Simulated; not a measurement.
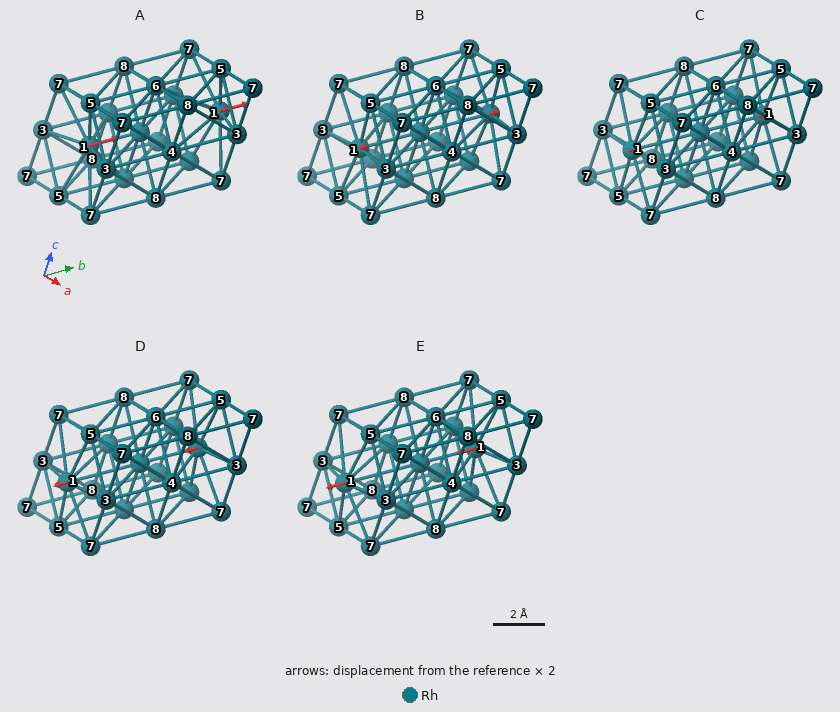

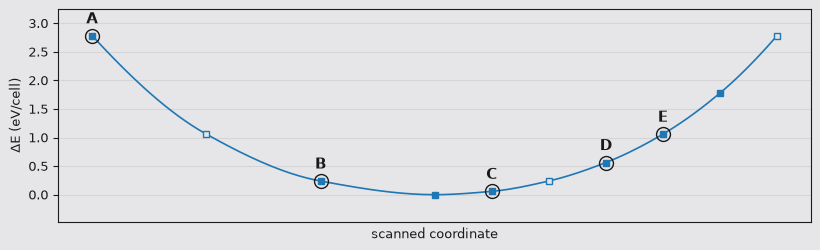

Frames of a one-coordinate scan of solid Rh (Fm-3m). Hollow markers are points alike by symmetry, not computed again. A ball-and-stick model of the cell of the calculation, seen slightly off an axis. Red arrows: displacements from the reference.

Theory: DFT PBEsol, scalar-relativistic, plane waves, PAW. (plane-wave cutoff 420 eV; k-point mesh 12 × 12 × 12; occupations gaussian; smearing width 0.15 eV; no spin polarisation). Energies (free energies at the smearing named) are counted from the cell as listed in its source, which wasn't relaxed.

Which coordinate changes from frame to frame?

Answer. A Rh atom (one in each cell of 8 atoms) is moved towards the nearest copy of atom 2 (Rh) at 2.689 Å, all else fixed. In the frames the displacement is −0.60 Å (A), −0.20 Å (B), 0.10 Å (C), 0.30 Å (D), 0.40 Å (E). Of the computed points the lowest is at the displacement 0.00 Å, 0.00 eV/cell. The end points stand at 2.78 eV/cell (−0.60 Å) and 2.78 eV/cell (0.60 Å). A fit over the points gives a curvature at zero of about 12 eV/Å². The well is symmetric. At the highest point the shortest interatomic distance is 2.09 Å, against 2.69 Å in the reference. The distortion takes the space group from Fm-3m to Imm2.

Timing: 7 of the runs behind this (PBEsol single point; inputs of 8 atoms) took 25 s to 2.1 min of wall time each (median 1.9 min), on 2 threads of Arm Neoverse V2. Launch command: `dft run input.yaml --threads 2 --pin off --max-ram 5120MiB --backend cpu --events-out ev --progress --plain --runs-dir out`. The hosts were shared, so the times are rough. The program was a development build.
